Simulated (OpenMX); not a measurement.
**Energy of TiSi2 along an even scaling of the cell**

System: TiSi2 (6 atoms in the cell).
Method: Kohn-Sham DFT of a periodic cell, PBE, OpenMX 2013 PBE set, no spin polarisation (OpenMX 3.8.5).

The 7 runs differ only in the geometry, by an even scaling of the cell at fixed fractional positions. The structure derives from a Materials Project entry.

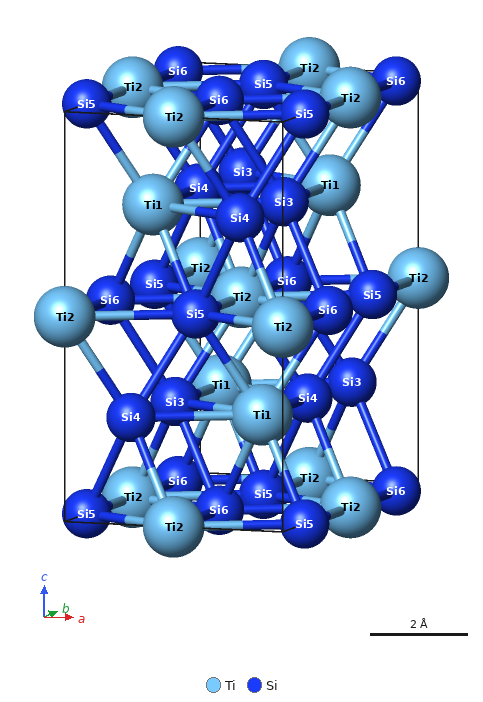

Figure 1. The structure of run 4 (ball-and-stick view of the cell 4 times as large as that of the calculation, set on its symmetry axes, seen slightly off an axis; atoms are numbered from 1 in the order of the input). An atom can appear more than once, as a periodic image.

**Input of run 4**
```
System.CurrrentDirectory             ./
System.Name                          TiSi2
DATA.PATH                            ./DFT_DATA13
level.of.stdout                      1
level.of.fileout                     0
Species.Number                       2
<Definition.of.Atomic.Species
  Ti  Ti7.0-s2p2d1           Ti_PBE13
  Si  Si7.0-s2p1d1           Si_PBE13
Definition.of.Atomic.Species>

Atoms.Number                         6
Atoms.SpeciesAndCoordinates.Unit     FRAC
<Atoms.SpeciesAndCoordinates
    1  Ti    0.7500000000    0.7500000000    0.7500000000   6.000  6.000
    2  Ti    0.5000000000    0.5000000000    0.5000000000   6.000  6.000
    3  Si    0.4125656100    0.0874343900    0.4125656100   2.000  2.000
    4  Si    0.0874343900    0.4125656100    0.0874343900   2.000  2.000
    5  Si    0.1625656100    0.8374343900    0.1625656100   2.000  2.000
    6  Si    0.8374343900    0.1625656100    0.8374343900   2.000  2.000
Atoms.SpeciesAndCoordinates>

Atoms.UnitVectors.Unit               Ang
<Atoms.UnitVectors
     0.0000000000    4.1175163063    4.2628978354
     2.3895119538    0.0000000000    4.2628978354
     2.3895119538    4.1175163063    0.0000000000
Atoms.UnitVectors>

scf.XcType                           GGA-PBE
scf.SpinPolarization                 off
scf.ElectronicTemperature            580.226
scf.energycutoff                     400.0
scf.maxIter                          100
scf.EigenvalueSolver                 band
scf.Kgrid                            7 7 7
scf.Mixing.Type                      rmm-diisk
scf.Init.Mixing.Weight               0.05
scf.Min.Mixing.Weight                0.001
scf.Max.Mixing.Weight                0.3
scf.Mixing.History                   25
scf.Mixing.StartPulay                8
scf.criterion                        1.0e-8
scf.stress.tensor                    on
MD.Type                              nomd
Band.dispersion                      on
Band.Nkpath                          11
<Band.kpath
   11   0.000000  0.000000  0.000000    0.500000  0.000000  0.500000  G Y
   11   0.500000  0.000000  0.500000    1.000000  0.500000  0.500000  Y T
   11   1.000000  0.500000  0.500000    0.500000  0.500000  0.000000  T Z
   11   0.500000  0.500000  0.000000    0.000000  0.000000  0.000000  Z G
   16   0.000000  0.000000  0.000000    0.000000  0.412746  0.412746  G X
   13   0.000000  0.412746  0.412746    0.500000  0.244355  0.744355  X A1
    9   0.500000  0.244355  0.744355    0.500000  0.000000  0.500000  A1 Y
    4   1.000000  0.500000  0.500000    1.000000  0.587254  0.587254  T X1
   12   0.000000  0.412746  0.412746    0.500000  0.755645  0.255645  X A
   10   0.500000  0.755645  0.255645    0.500000  0.500000  0.000000  A Z
   12   0.500000  0.500000  0.500000    0.000000  0.000000  0.000000  L G
Band.kpath>
```

Command:
```bash
openmx TiSi2.dat -nt 1 > TiSi2.std
```

Lattice vectors (Å) and fractional positions of run 4:
```
   0.000000    4.117516    4.262898
   2.389512    0.000000    4.262898
   2.389512    4.117516    0.000000
Ti  0.750000  0.750000  0.750000
Ti  0.500000  0.500000  0.500000
Si  0.412566  0.087434  0.412566
Si  0.087434  0.412566  0.087434
Si  0.162566  0.837434  0.162566
Si  0.837434  0.162566  0.837434
```

Run 2 has the same physical settings and fractional positions; its lattice vectors (Å) are:
```
   0.000000    4.061867    4.205284
   2.357217    0.000000    4.205284
   2.357217    4.061867    0.000000
```

**Results, with one run withheld**

| run | volume per atom (Å³) | free energy per atom, from the lowest run given (meV) |
| --- | --- | --- |
| 1 | 13.142 | 47.59 |
| 2 | 13.421 | ? |
| 3 | 13.701 | 11.33 |
| 4 | 13.981 | 2.88 |
| 5 | 14.260 | 0.00 |
| 6 | 14.540 | 2.17 |
| 7 | 14.820 | 8.84 |

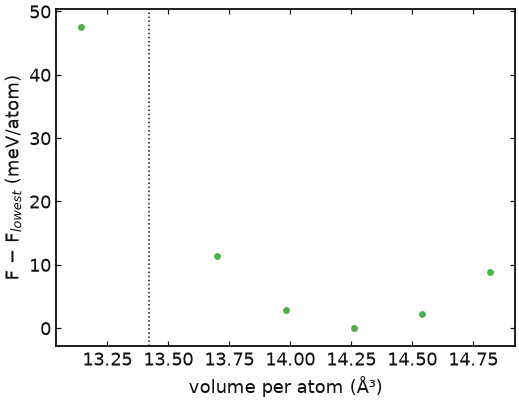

Figure 2. Free energy per atom of the runs given; the dotted line marks run 2.

What should run 2 give?

A cubic polynomial in V^(−2/3) (the Birch–Murnaghan form), fitted to the 6 runs given, misses them by at most 0.01 meV per atom. With x = V^(−2/3) − 0.17170 Å⁻², it reads F = 1.5883 + 1795.8 x + 5.0981e+05 x² + 6.6816e+05 x³ (meV per atom). At run 2 it gives 26.03 meV per atom, and the run itself gives 26.00. The fit has its minimum at 14.275 Å³ per atom, where V d²F/dV² gives 146 GPa. Cell shape and fractional positions are held, so this is the stiffness under even scaling; the relaxed bulk modulus wasn't computed.

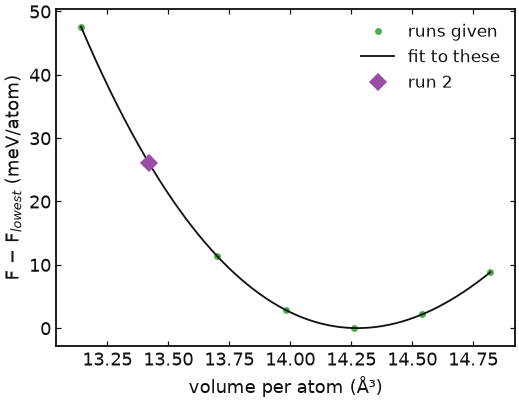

Figure 3. The fit and the withheld run.

**Some lines of the output (run 2)**
```
[...]
  Cell_Volume =    543.434486885672 (Bohr^3)
        Total energy (Hartree) at MD = 1
   kloop=0
   kloop=1
   kloop=171
```

Notes: With a small basis of atomic orbitals these values can differ much from converged plane-wave results.

Wall times with 6 atoms in the input: PBE single point (6 runs), 2.2 to 2.9 min each; PBE band structure, 3.4 min. They ran on one thread of Intel Xeon 6975P-C (Granite Rapids). Each time covers all that its run computed. The hosts were shared, so the times are rough.
